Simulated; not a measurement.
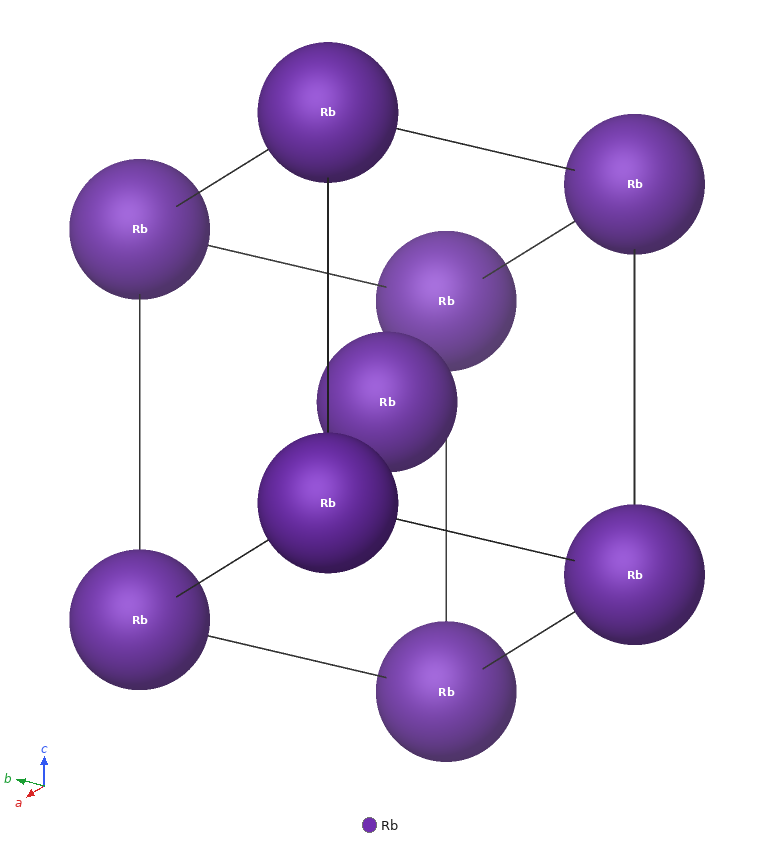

Crystal structure, spheres-only style, seen from a general direction. Atoms at the boundary of the conventional unit cell (the box) are drawn once for each face, edge or corner they touch.

Rb, space group I4/mmm (No. 139), a = 5.16 Å, b = 5.16 Å, c = 6.06 Å, α = 90.00°, β = 90.00°, γ = 90.00°.

The numbers come from an electronic-structure code, DFT r2SCAN, scalar-relativistic, plane waves, PAW, using plane waves to 500 eV, k-points about 0.14 Å⁻¹ apart, Gaussian smearing of 0.15 eV, no spin polarisation.

What does the calculation say: metal or gapped?

Answer. No gap: in this calculation bands cross the Fermi level.

Give the pressure and its sign.

Answer. The computed pressure is 0.6 GPa (compressed: it would expand).

Starting structure: a measured structure from the Crystallography Open Database. The cell was then strained or its atoms displaced on purpose. The program was used for an electronic-structure calculation on it.

Timing: the r2SCAN single point behind this needed 9.8 s (wall time) on one thread (processor not recorded). Command: `dft run input.yaml --threads 1 --pin off --max-ram 1228MiB --backend cpu --events-out ev --progress --plain --runs-dir out`. The program was a development build.
